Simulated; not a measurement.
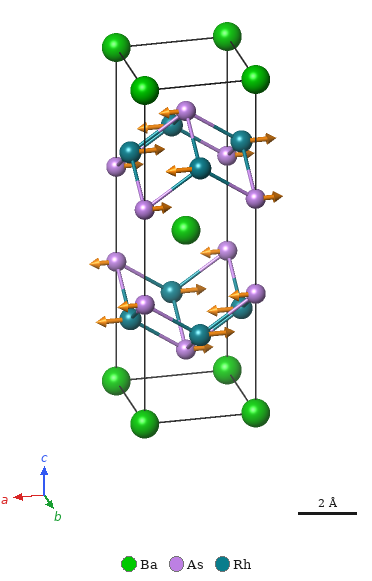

One vibrational mode of a crystal of BaAs₂Rh₂ at the zone centre. Displacements are drawn as orange arrows; their common scale and sign are arbitrary. The picture is a ball-and-stick view of the conventional cell (2 times the calculation's cell), seen from a free direction. Lengths and directions refer to the drawn axes. Only the shorter bonds are drawn.

All numbers below come from an electronic-structure code, DFT LDA, scalar-relativistic, plane waves, PAW. Settings: plane-wave cutoff 420 eV; k-point mesh 12 × 12 × 12; occupations fermi dirac; smearing width 0.15 eV; no spin polarisation.

The frequencies depend somewhat on the k-mesh and the smearing.

### What mode is this, and where does it lie in the spectrum?

This is the E_g mode (doubly degenerate; one member of the set is drawn) at 7.74 THz, the highest optical level, Raman-active by symmetry. The Ba atoms stay at rest; atoms of one kind move against one another, with no net shift of any sublattice; it stretches short As–Rh bonds (2.42 Å); the kinetic energy is shared as Rh 71 %, As 29 %.

The LDA phonon run behind this needed 22 min of wall time on 2 threads of Intel Xeon at 2.5 GHz (Skylake/Cascade Lake), with a peak memory of 4 GiB. The command was `dft run input.yaml --threads 2 --pin off --max-ram 6144MiB --backend cpu --events-out ev --progress --plain --runs-dir out`. The host was shared, and the program was a development build.
